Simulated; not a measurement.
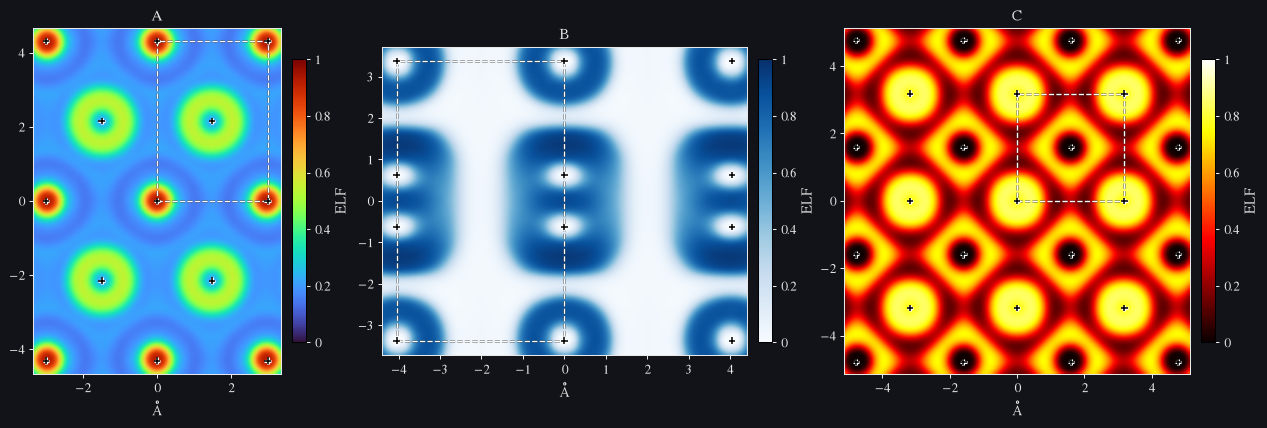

The ELF of 3 systems, each on a plane through atoms (crosses mark nuclei in the plane).

These are results of DFT PBEsol, scalar-relativistic, plane waves, PAW, not measurements.

System 1: CuPd, the (11̄0) plane of the conventional cell. Space group P4/mmm; changed on purpose from its base cell (strain +0.0200 x Voigt [1, 1, 0, 0, 0, 0], atoms carried along); computed pressure about −10 GPa in this cell; computed without spin polarisation.

System 2: SrC₂, the (100) plane of the conventional cell. Space group I4/mmm.

```
CELL_PARAMETERS angstrom
4.05003 0.00000 0.00000
0.00000 4.05003 0.00000
0.00000 0.00000 6.74428
ATOMIC_POSITIONS crystal
Sr 0.00000 0.00000 0.00000
Sr 0.50000 0.50000 0.50000
C 0.00000 0.00000 0.40658
C 0.50000 0.50000 0.90658
C 0.00000 0.00000 0.59342
C 0.50000 0.50000 0.09342
```

System 3: HfB, the (001) plane of the conventional cell. Space group I4/mmm; changed on purpose from its base cell (strain -0.025 along x and y, +0.000 along z, atoms carried along); computed pressure about 38 GPa in this cell; computed without spin polarisation.

```cif
data_structure
_symmetry_space_group_name_H-M 'P 1'
_symmetry_Int_Tables_number 1
_cell_length_a 3.1852
_cell_length_b 3.1852
_cell_length_c 4.6200
_cell_angle_alpha 90.000
_cell_angle_beta 90.000
_cell_angle_gamma 90.000
_cell_volume 46.87
loop_
_atom_site_label
_atom_site_type_symbol
_atom_site_fract_x
_atom_site_fract_y
_atom_site_fract_z
_atom_site_occupancy
Hf1 Hf 0.50000 0.50000 0.00000 1
Hf2 Hf 0.00000 0.00000 0.50000 1
B1 B 0.00000 0.00000 0.00000 1
B2 B 0.50000 0.50000 0.50000 1
```

**Match each panel to its system.**

Panel A is system 1, CuPd: the plane holds Cu and Pd. Cu–Pd (2.62 Å): the ELF is about 0.20 at the midpoint (no shared electron pair shows on this line). Panel B is system 2, SrC₂: the plane holds Sr and C. C–C (1.26 Å): the ELF peaks at about 0.90 between the atoms. Panel C is system 3, HfB: the plane holds Hf and B. Hf–B (2.25 Å): the ELF peaks at about 0.70 in the valence shell of B, 0.7 Å from its nucleus, and is about 0.25 at the midpoint.

Wall-clock times: PBEsol single point (2 runs, 2 atoms), 13 to 16 s each; PBEsol cell relaxation (3 atoms), 35 s. They ran on one thread of various Arm Neoverse processors. Launch command of the longest: `dft run input.yaml --threads 1 --pin off --max-ram 3072MiB --backend cpu --events-out ev --progress --plain --runs-dir out`. Each time covers all that its run computed. The hosts were shared, and the program was a development build.
